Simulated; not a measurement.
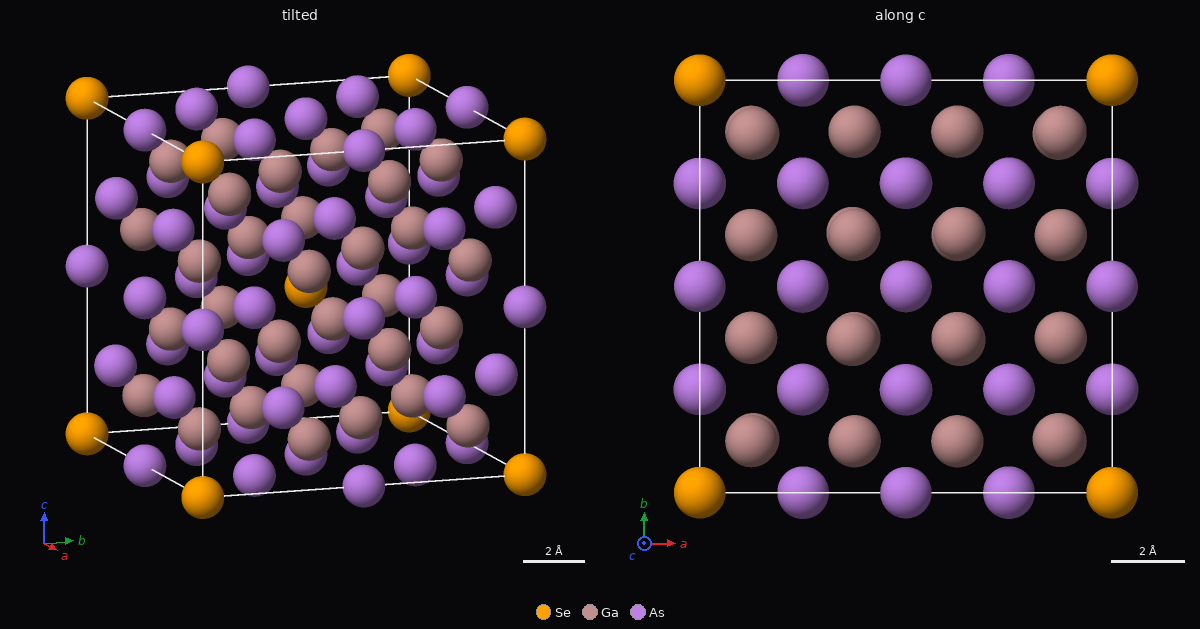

An orthographic spheres-only view of the structure, slightly off an axis and along the c axis. The drawn cell (a repeat of the simulation cell) is outlined; an atom on or near a face, edge or corner is repeated at each equivalent position. Cell: a = 11.316 Å, b = 11.316 Å, c = 11.316 Å, α = 90.00°, β = 90.00°, γ = 90.00°.

The solid is Ga$_{16}$As$_{15}$Se. Within 0.01 Å the space group is I-43m (No. 217), body-centred cubic. The cell has 64 atoms, namely 32 Ga, 30 As, 2 Se. The neighbours of Se are four Ga in a tetrahedral arrangement at about 2.5 Å. Each As atom has four Ga in a tetrahedral arrangement at about 2.4 Å around it.

The cell started as a structure listed in the Materials Project, repeated into a supercell with a point defect put in. The atoms were relaxed in a fixed cell with the program, DFT PBEsol, scalar-relativistic, plane waves, PAW.

Time and hardware: the PBEsol relaxation behind this (32 atoms in its input) took 25 min (wall time) on 4 threads of Arm Neoverse V1, with a peak memory of 6.2 GiB. The host was shared with other jobs. The program was a development build.
